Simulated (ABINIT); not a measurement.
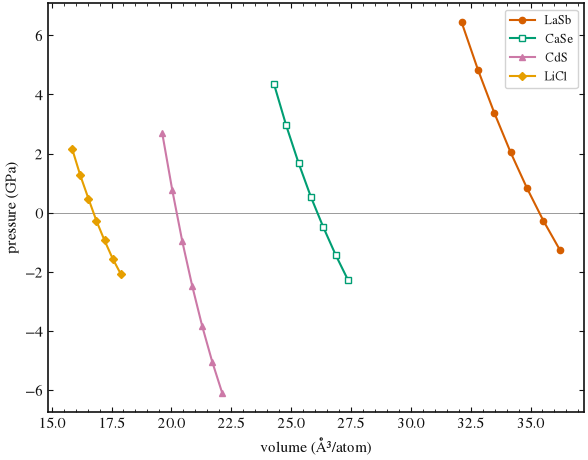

The plot gives the computed pressure against volume, with one curve for each compound, for CaSe, CdS, LaSb and LiCl (all in space group Fm-3m (No. 225)).

Calculation (ABINIT 10.8.3): plane-wave DFT, no spin polarisation; energies at scaled volumes of the given cell, shape and fractions fixed, counted from the fit's minimum, third-order Birch-Murnaghan fit. Level: r2SCAN.

occupations Fermi–Dirac; smearing width 0.05 eV; potentials JTH PAW PBE v2.0.

Settings that differ: LaSb: wave cutoff 653 eV, k mesh 7×7×7; CaSe: wave cutoff 626 eV, k mesh 8×8×8; CdS: wave cutoff 707 eV, k mesh 8×8×8; LiCl: wave cutoff 816 eV, k mesh 9×9×9.

**Order the curves by fitted equilibrium volume, smallest first.**

LiCl 16.758, CdS 20.293, CaSe 26.120, LaSb 35.395 Å³/atom.

**Order the curves by fitted bulk modulus, smallest first.**

LiCl 35.6, CaSe 51.3, LaSb 55.2, CdS 82.8 GPa.

**For LaSb: what does the pressure do across the range?**

It falls from 6.45 GPa at volume 32.12 Å³/atom to −1.25 GPa at 36.22 Å³/atom, and changes sign near 35.37 Å³/atom.

**For CaSe: read off the course of the pressure.**

It falls from 4.37 GPa at volume 24.28 Å³/atom to −2.28 GPa at 27.38 Å³/atom, and changes sign near 26.10 Å³/atom.

Caveats: pressures at fixed basis lie under the slope of the energies.

Time and hardware: 4 timed runs behind this (r2SCAN equation of state; inputs of 2 atoms) took 2.5 to 8.6 min of wall time each, on 1 to 4 threads or MPI ranks of various Arm Neoverse and Intel Xeon processors. Launch command of the longest: `abinit run.abi > log 2>&1`. The hosts were shared, so the times are rough.
